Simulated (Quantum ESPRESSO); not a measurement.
## A series of single points on PtS

System: PtS (P4₂/mmc, 4 atoms in the cell).
Method: Kohn-Sham DFT of a periodic cell, PBEsol, GBRV 1.5 PBEsol, no spin polarisation (Quantum ESPRESSO 7.5).

The 7 runs differ only in the geometry, by an even scaling of the cell at fixed fractional positions. The structure derives from a Materials Project entry.

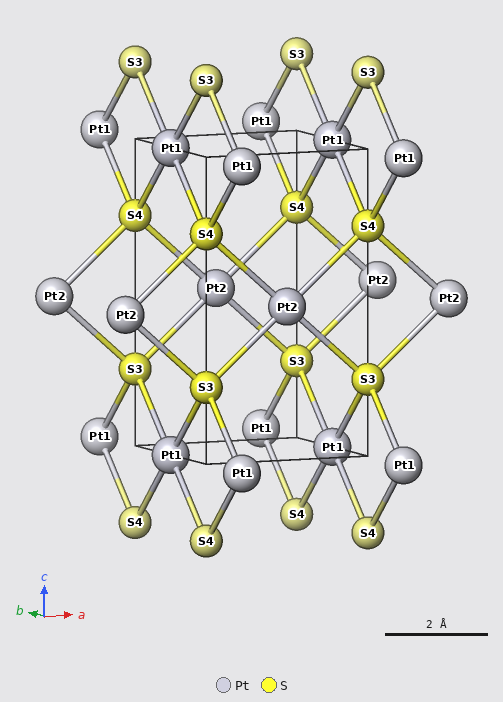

Figure 1. The structure of run 4 (ball-and-stick view of the cell of the calculation, seen slightly off an axis; neighbours outside the cell are drawn fainter; atoms are numbered from 1 in the order of the input). An atom can appear more than once, as a periodic image.

## Input of run 4
```
&CONTROL
  calculation = 'scf'
  prefix = 'pwscf'
  outdir = './tmp'
  pseudo_dir = './pseudo'
  tstress = .true.
  disk_io = 'nowf'
/
&SYSTEM
  ibrav = 0
  nat = 4
  ntyp = 2
  ecutwfc = 45
  ecutrho = 360
  nbnd = 31
  occupations = 'smearing'
  smearing = 'fd'
  degauss = 0.00367493
/
&ELECTRONS
  conv_thr = 8d-10
  electron_maxstep = 120
  mixing_beta = 0.5
/
ATOMIC_SPECIES
Pt   195.0840 pt_pbesol_v1.4.uspp.F.UPF
S     32.0600 s_pbesol_v1.4.uspp.F.UPF
CELL_PARAMETERS angstrom
   3.4944617300    0.0000000000    0.0000000000
   0.0000000000    3.4944617300    0.0000000000
   0.0000000000    0.0000000000    6.1162938900
ATOMIC_POSITIONS crystal
Pt     0.0000000000    0.5000000000    0.0000000000
Pt     0.5000000000    0.0000000000    0.5000000000
S      0.0000000000    0.0000000000    0.2500000000
S      0.0000000000    0.0000000000    0.7500000000
K_POINTS automatic
8 8 5 0 0 0
```

Command:
```bash
OMP_NUM_THREADS=1 mpirun -n 2 pw.x -nk 2 -in pw.in > pw.out
```

Run 3 differs from it as follows:
```diff
-   3.4944617300    0.0000000000    0.0000000000
-   0.0000000000    3.4944617300    0.0000000000
-   0.0000000000    0.0000000000    6.1162938900
+   3.4710082600    0.0000000000    0.0000000000
+   0.0000000000    3.4710082600    0.0000000000
+   0.0000000000    0.0000000000    6.0752437009
```

## Results, with one run withheld

| run | volume per atom (Å³) | free energy per atom, from the lowest run given (meV) | pressure (GPa) | gap on the mesh (eV) |
| --- | --- | --- | --- | --- |
| 1 | 17.552 | 12.32 | 7.02 | 0.71 |
| 2 | 17.925 | 0.00 | 3.10 | 0.61 |
| 3 | 18.298 | ? | ? | ? |
| 4 | 18.672 | 0.19 | −3.41 | 0.41 |
| 5 | 19.045 | 10.83 | −6.11 | 0.33 |
| 6 | 19.419 | 27.37 | −8.49 | 0.24 |
| 7 | 19.792 | 49.13 | −10.58 | 0.17 |

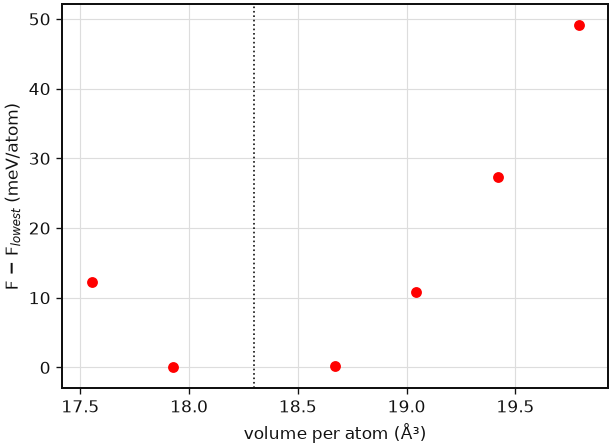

Figure 2. Free energy per atom of the runs given; the dotted line marks run 3.

Fit the runs given and predict run 3.

A cubic polynomial in V^(−2/3) (the Birch–Murnaghan form), fitted to the 6 runs given, misses them by at most 0.02 meV per atom. With x = V^(−2/3) − 0.14191 Å⁻², it reads F = 0.90199 − 4244.3 x + 9.6701e+05 x² + 3.9344e+06 x³ (meV per atom). At run 3 it gives −3.71 meV per atom, and the run itself gives −3.70. The slope of the fit gives a pressure −dF/dV of −0.11 GPa there, and the run prints −0.35 GPa. The two needn't agree exactly: the fit is approximate, and the printed stress is taken on a finite basis. The fit has its minimum at 18.286 Å³ per atom, where V d²F/dV² gives 160 GPa. Cell shape and fractional positions are held, so this is the stiffness under even scaling; the relaxed bulk modulus wasn't computed. The gap on the mesh goes, without turning, from 0.71 eV in run 1 to 0.17 eV in run 7; run 3 has 0.51 eV. These are gaps of this functional on this mesh, which can miss the band edges; they aren't the measured gap.

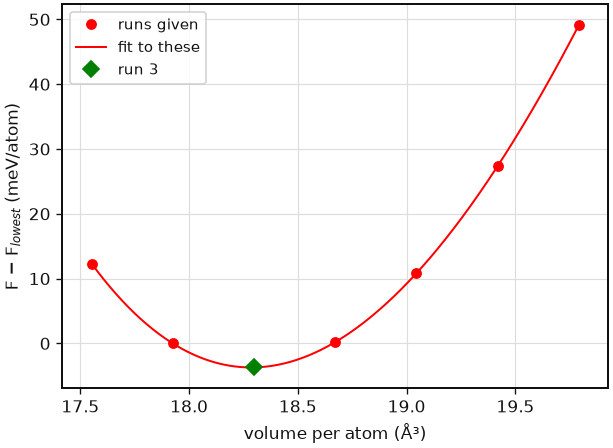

Figure 3. The fit and the withheld run.

## Some lines of the output (run 3)
```
[...]
     number of k points=    45  Fermi-Dirac smearing, width (Ry)=  0.0037
     total energy              =    -468.04351299 Ry
     total energy              =    -469.00501980 Ry
     total energy              =    -469.25146656 Ry
     total energy              =    -469.26077005 Ry
     total energy              =    -469.26203028 Ry
     total energy              =    -469.26222038 Ry
     total energy              =    -469.26222782 Ry
     total energy              =    -469.26222830 Ry
     the Fermi energy is    12.4582 ev
!    total energy              =    -469.26222831 Ry
     The total energy is F=E-TS. E is the sum of the following terms:
     Computing stress (Cartesian axis) and pressure
          total   stress  (Ry/bohr**3)                   (kbar)     P=       -3.54
```

Notes on the run: negative rho. Spin–orbit coupling is left out, which matters for Pt.

Cost: 7 timed runs behind this (PBEsol single point; inputs of 4 atoms) took 21 to 23 s of wall time each (median 21 s), on 2 MPI ranks of Intel Xeon 6975P-C (Granite Rapids). The hosts were shared, so the times are rough.
